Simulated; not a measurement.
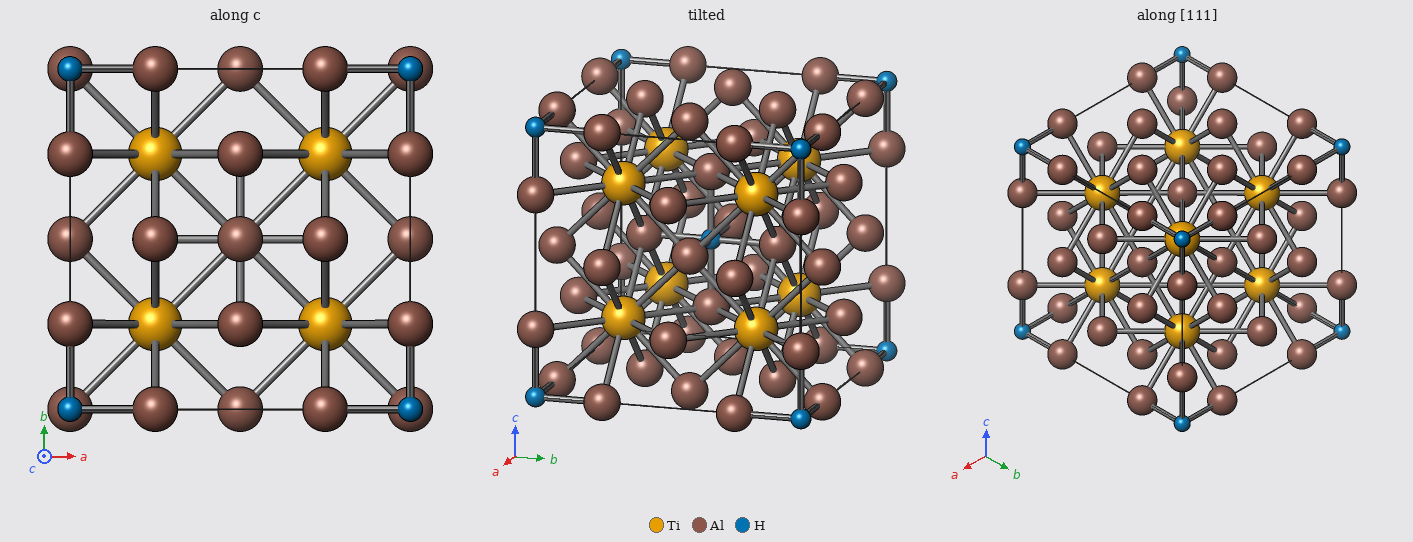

We look at a ball-and-stick model of the crystal along the c axis, slightly off an axis and along [111]. Lines trace the edges of the conventional unit cell.

The composition is Ti$_{4}$Al$_{12}$H.

> Which atoms are bonded to Ti?

Twelve Al in a cuboctahedral arrangement.

> How many neighbours does H have, and of what kind?

Each H has six Al in an octahedral arrangement.

> Describe the connectivity.

The bonds build a three-dimensional framework.

Starting structure: a structure listed in the Materials Project, repeated into a supercell with a point defect put in. Later steps of the study changed the cell or its atoms. It was set up as input for a calculation with the program.

Time and hardware: the PBE path search behind this (17 atoms in its input) lasted 3.2 min of wall time on 4 threads of AMD EPYC 9R45 (Zen 5), with a peak memory of 2.5 GiB. The host was shared, so the time is rough. The program was a development build.
